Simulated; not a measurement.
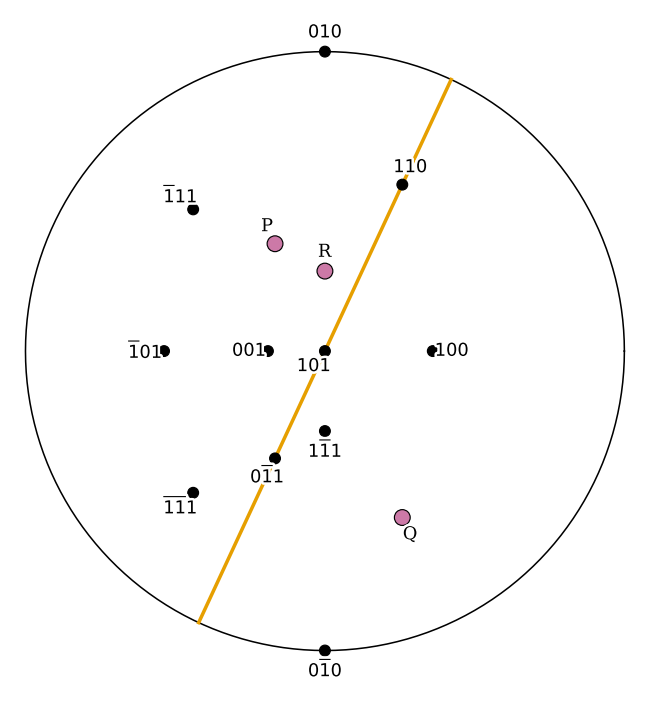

For B₄C, the geometry relaxed with DFT PBE, scalar-relativistic, plane waves, PAW: stereographic projection of plane normals (upper hemisphere) centred on (1 0 1). The drawing is computed from the coordinates (standard cell, symmetry found to 0.002 Å).

a = 8.776 Å, b = 5.605 Å, c = 5.056 Å, α = 90.00°, β = 118.83°, γ = 90.00°.

Q: Index the poles marked P, Q, R.

A: P is (0 1 1), 43.1° from the centre; Q is (1 −1 0), 63.0° from the centre; R is (1 1 1), 29.9° from the centre.

Q: Which zone does the coloured great circle trace?

A: The zone [1 −1 −1]: its poles satisfy h − k − l = 0.

Q: What is the angle between the normals of (−1 1 1) and (1 −1 1), and what are their d_hkl = 1/|g|?

A: 88.7°; d = 3.742 Å and 2.795 Å.

Run time: the PBE cell relaxation behind this (15 atoms in its input) took 4.7 min (wall time) on one thread of Intel Xeon at 2.5 GHz (Skylake/Cascade Lake), with a peak memory of 0.52 GiB. The host was shared, and the program was a development build.
